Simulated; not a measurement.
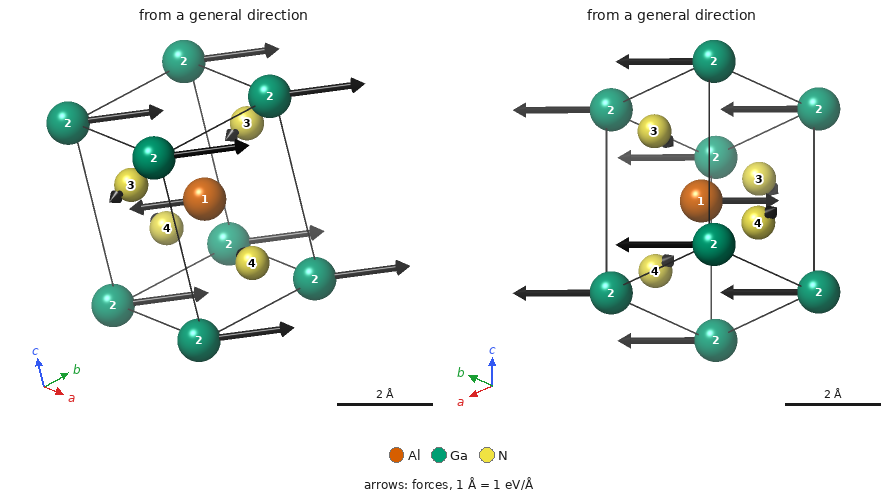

Crystal structure, spheres-only style, seen from two general directions. Lines trace the edges of the simulation cell. The arrows are the computed forces on the atoms.

System: AlGaN₂. Level of theory and settings: DFT LDA, scalar-relativistic, plane waves, PAW, 420 eV cutoff, k-points on an 8×8×6 grid, Gaussian smearing of 0.05 eV, no spin polarisation.

Question: Is the structure at rest?

Answer: No. The atoms still feel forces of up to about 1.7 eV/Å, far above a usual threshold of 0.01 to 0.03 eV/Å.

Question: Find the atom with the largest force.

Answer: Ga2, about 1.7 eV/Å.

The model was built from a structure listed in the Materials Project. The cell was then strained or its atoms displaced on purpose. A calculation with the program used it as input.

The LDA single point behind this (4 atoms in its input) took 2.4 s of wall time on 2 threads of Intel Xeon Platinum 8375C (Ice Lake), with a peak memory of 0.44 GiB. The host was shared with other jobs. The program was a development build.
